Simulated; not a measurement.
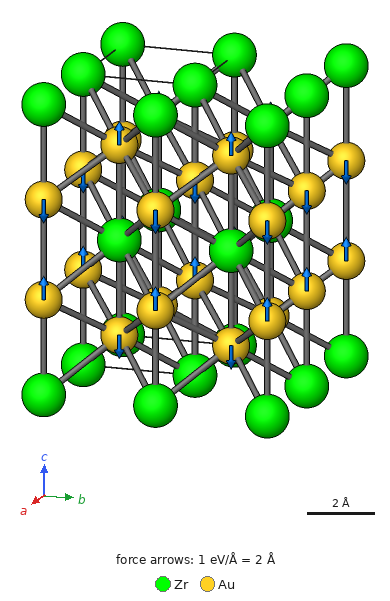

A changed version of a symmetric starting cell of ZrAu2 (made from another compound by putting Au in place of Ag), with the computed forces as blue arrows. Besides, all lengths are scaled by +3.4 % (volume +10.5 %). A ball-and-stick model of the conventional cell (2 times the calculation's cell), repeated 2 × 2 × 1 with one cell outlined, seen slightly off an axis. Lengths and directions refer to the drawn axes.

These are results of DFT PBE, scalar-relativistic, plane waves, PAW, not measurements. Set-up: plane-wave cutoff 420 eV; k-point mesh 16 × 16 × 16; occupations gaussian; smearing width 0.1 eV; no spin polarisation.

> How do the forces relate to the distortion?

The atoms keep their fractional coordinates. No relaxation follows. The starting cell wasn't computed here and needn't be at equilibrium, so pressure and forces aren't due to the change alone. The pressure is −2.8 GPa (not all of it need come from the change, since the unchanged cell can be under pressure at this level too). The principal stresses (compression positive) are −5.0 GPa along c and −1.7 GPa across it. The largest forces, 0.38 eV/Å, act on 2 Au atoms of the calculation's cell. Among the bonded contacts that change: Au–Au 3.036 → 3.139 Å, Au–Zr 2.880 → 2.977 Å, Au–Au 2.802 → 2.897 Å. The space group stays I4/mmm (No. 139).

Run time: the PBE single point behind this (3 atoms in its input) took 51 s of wall time on one thread (processor not recorded). The command was `dft run input.yaml --threads 1 --pin off --max-ram 1331MiB --backend cpu --events-out ev --progress --plain --runs-dir out`. The program was a development build.
